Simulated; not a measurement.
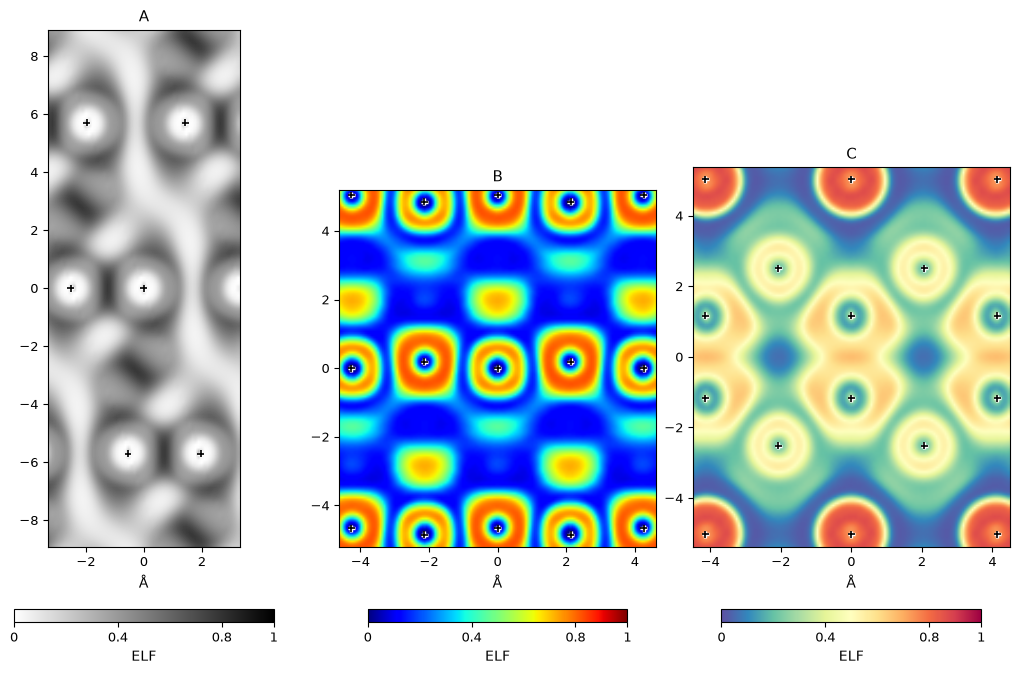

The electron localisation function of 3 systems, each on a plane through atoms (crosses mark nuclei in the plane).

The calculation used DFT r2SCAN, scalar-relativistic, plane waves, PAW.

System 1: Ge, the (110) plane of the conventional cell. Space group R-3; a structure from a database of computed crystals, not necessarily the ambient phase.

```
CELL_PARAMETERS angstrom
9.89213 0.00000 0.00000
-4.94607 8.56684 0.00000
0.00000 0.00000 5.91026
ATOMIC_POSITIONS crystal
Ge 0.66667 0.33333 0.04621
Ge 0.33333 0.66667 0.37954
Ge 0.00000 0.00000 0.71287
Ge 0.00000 0.00000 0.28713
Ge 0.66667 0.33333 0.62046
Ge 0.33333 0.66667 0.95379
Ge 0.93381 0.56381 0.08734
Ge 0.60047 0.89714 0.42068
Ge 0.26714 0.23047 0.75401
Ge 0.43619 0.37000 0.08734
Ge 0.10286 0.70333 0.42068
Ge 0.76953 0.03667 0.75401
Ge 0.63000 0.06619 0.08734
Ge 0.29667 0.39953 0.42068
Ge 0.96333 0.73286 0.75401
Ge 0.73286 0.76953 0.24599
Ge 0.39953 0.10286 0.57932
Ge 0.06619 0.43619 0.91266
Ge 0.23047 0.96333 0.24599
Ge 0.89714 0.29667 0.57932
Ge 0.56381 0.63000 0.91266
Ge 0.03667 0.26714 0.24599
Ge 0.70333 0.60047 0.57932
Ge 0.37000 0.93381 0.91266
```

System 2: Ta4N5, the (11̄0) plane of the conventional cell. Space group I4/m; a structure from a database of computed crystals, not necessarily the ambient phase; computed without spin polarisation.

System 3: CaAs2Pd2, the (010) plane of the conventional cell. Space group I4/mmm; a structure from a database of computed crystals, not necessarily the ambient phase; changed on purpose from its base cell (volume × 0.91, shape and atoms relaxed); computed pressure about 11 GPa in this cell.

```
Ca As Pd
1.0
     4.13638    0.00000    0.00000
     0.00000    4.13638    0.00000
     0.00000    0.00000   10.06173
Ca As Pd
2 4 4
Direct
  0.00000 0.00000 0.00000
  0.50000 0.50000 0.50000
  0.00000 0.00000 0.38371
  0.50000 0.50000 0.88371
  0.00000 0.00000 0.61629
  0.50000 0.50000 0.11629
  0.00000 0.50000 0.25000
  0.50000 0.00000 0.75000
  0.50000 0.00000 0.25000
  0.00000 0.50000 0.75000
```

> Which map belongs to which system?

Panel A is system 1, Ge: the plane holds Ge. Ge–Ge (2.52 Å): the ELF peaks at about 0.80 between the atoms. Panel B is system 2, Ta4N5: the plane holds Ta and N. Ta–N (2.14 Å): the ELF peaks at about 0.80 in the valence shell of N, 0.6 Å from its nucleus, and is about 0.20 at the midpoint: no localised pair shows between them. Panel C is system 3, CaAs2Pd2: the plane holds Ca, As and Pd. As–As (2.34 Å): the ELF peaks at about 0.65 between the atoms.

Wall times: r2SCAN fixed-volume relaxation (5 atoms), 94 s on 2 threads of virtual AMD Turin (Zen 5); r2SCAN cell relaxation (2 runs, 8 to 9 atoms), 4.7 to 8.6 min each on 2 threads of Intel Xeon at 2.5 GHz (Skylake/Cascade Lake). Launch command: `dft run input.yaml --threads 2 --pin off --max-ram 5120MiB --backend cpu --events-out ev --progress --plain --runs-dir out`. This isn't a like-for-like benchmark. The hosts were shared with other jobs. The program was a development build.
